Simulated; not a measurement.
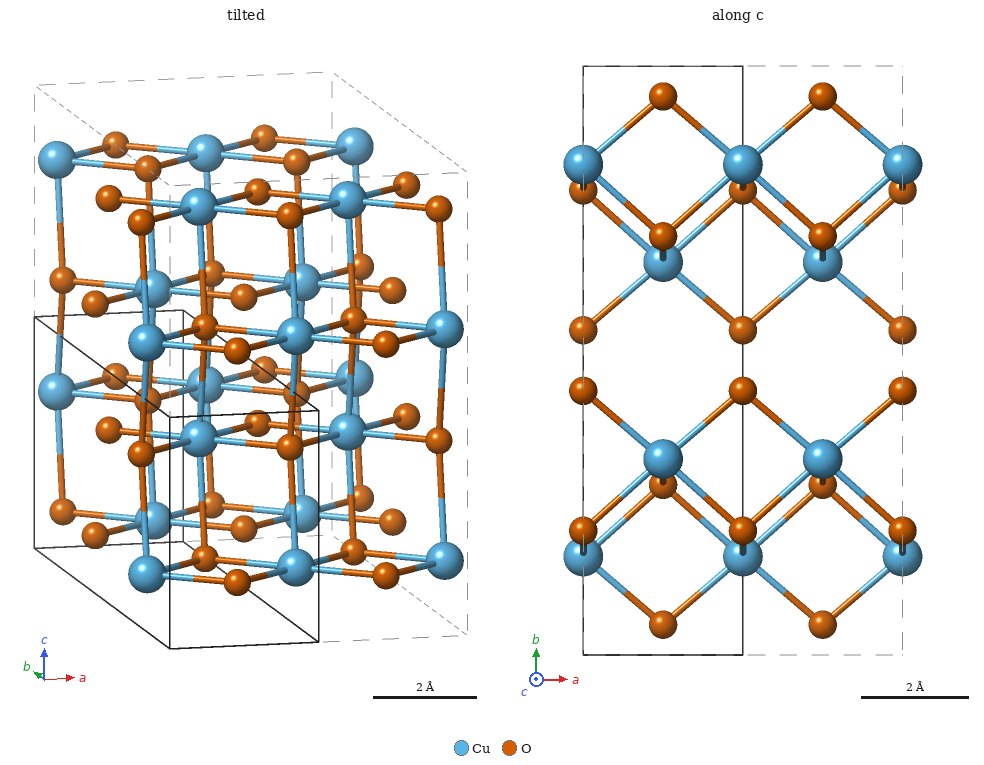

Shown here is a ball-and-stick view of the crystal, taken slightly off an axis and along the c axis. Shown are 2×1×2 repeats of the conventional unit cell, one of them outlined in solid lines.

Describe the crystal.

The material is CuO₂. It belongs to space group Cmcm (No. 63) and has a base-centred orthorhombic lattice. The cell has 12 atoms, namely 4 Cu, 8 O. About every Cu there are six O in a distorted octahedral arrangement at about 2.0 to 2.3 Å. O takes two kinds of site: 4c with two Cu in a bent arrangement at about 2.0 Å; 4c with four Cu at about 2.0 to 2.3 Å. The contacts within bonding distance build CuO2 layers parallel to (010).

The cell started as a structure listed in the Materials Project. Earlier steps of the study may have refined or changed the cell and positions. It was set up as input for a calculation with the program.

A run of the PBE single point behind this (6 atoms in its input) was stopped at its time limit after 3.5 min of wall time on one thread of Arm Neoverse V1, with a peak memory of 1.1 GiB. The host was shared, so the time is rough. The program was a development build.
